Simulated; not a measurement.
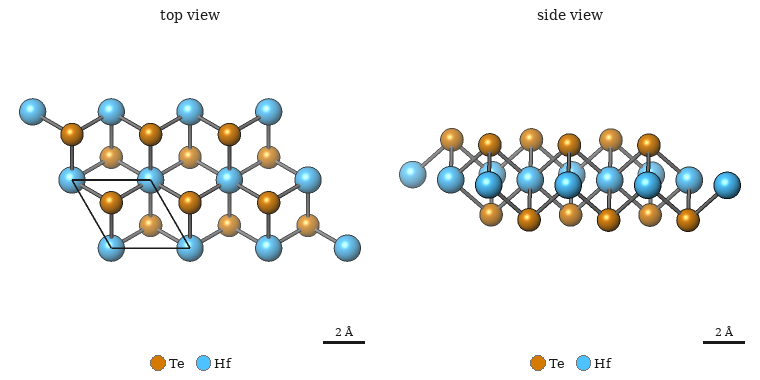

Monolayer HfTe2, seen from above and from the side.

These are results of DFT PBE+D3(BJ), scalar-relativistic, plane waves, PAW, not measurements. Cutoff 420 eV, 24 × 24 k-points, Gaussian smearing 0.05 eV, dipole correction. No spin polarisation. Spin–orbit coupling is left out; with Te and Hf it can shift levels and gaps. The run warns that the functional's potential is rough in the thin density of the vacuum, where the tip is; weak contrasts and barriers may feel it.

Images follow the Tersoff–Hamann model: the current is the local density of the sample's states between the Fermi level and the bias, at the tip's centre. Bias windows are sharp sums over the levels of the k mesh.

Input

```yaml
crystal:
  lattice:
    - [3.895688259, 2.8e-09, 0.0]
    - [-1.9478441319, 3.3737649961, 0.0]
    - [0.0, 0.0, 21.6022521453]
  atoms:
    - { symbol: Te, position: [0.6666666667, 0.3333333333, 0.4168429155] }
    - { symbol: Hf, position: [0.0, 0.0, 0.5000000082] }
    - { symbol: Te, position: [0.3333333333, 0.6666666667, 0.583157076] }
basis:
  ecutwfc: 420.0
  fft_grid_basis: typed
kpoints:
  mp_grid: { grid: [24, 24, 1] }
hamiltonian:
  xc: pbe
  dispersion: d3bj
scf:
  occupations: { method: gaussian, width: 0.05 }
output:
  forces: true
  eigenvalues: true
  band_densities:
    - { e_range: [-2.0, -1.0] }
    - { e_range: [-1.0, -0.5] }
    - { e_range: [-0.5, -0.25] }
    - { e_range: [-0.25, 0.0] }
    - { e_range: [0.0, 0.25] }
    - { e_range: [0.25, 0.5] }
    - { e_range: [0.5, 1.0] }
    - { e_range: [1.0, 1.5] }
  band_residual_tolerance: 1.0e-05
  write_potential: true
  elf: true
  write_density: true
  volumetric_format: npy
efield:
  axis: 3
  dipole_correction: true
  ramp_width: 0.04
checkpoint:
  read: start.run
  write: ck
  compress: false
  write_wavefunctions: false
  write_every: 100000
```

Launched as:

```sh
dft run input.yaml --threads 1 --pin off --max-ram 2211MiB --backend cpu --events-out ev --progress --plain --runs-dir out
```

This last single point, started from the relaxation's saved density, took 21 s on 1 thread of AMD EPYC 9R45 96-Core Processor (Zen 5) (shared host), peak memory 0.79 GiB.

Q: What does a constant-height image 4.0 Å above the topmost atom show at −1.00 V?

A: The brightest spots lie over the top Te atoms; the darkest points are over the sites above the Hf atoms 1.8 Å below the top plane. The brightest point carries 2.8 times the current of the darkest.

Q: Predict the constant-height image 3.0 Å above the topmost atom at +1.00 V.

A: The brightest spots lie over the top Te atoms; the darkest points are over the sites above the Hf atoms 1.8 Å below the top plane. The brightest point carries 3.7 times the current of the darkest.

The computed images, with the atoms seen from above drawn over one corner (deeper ones smaller):

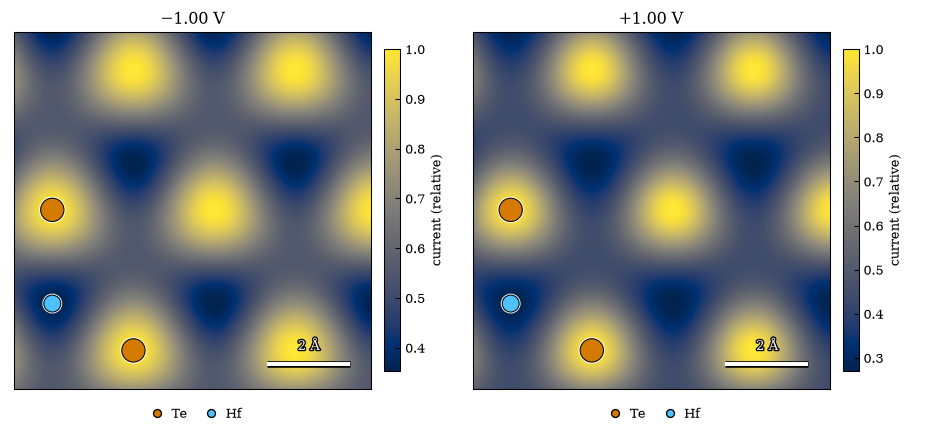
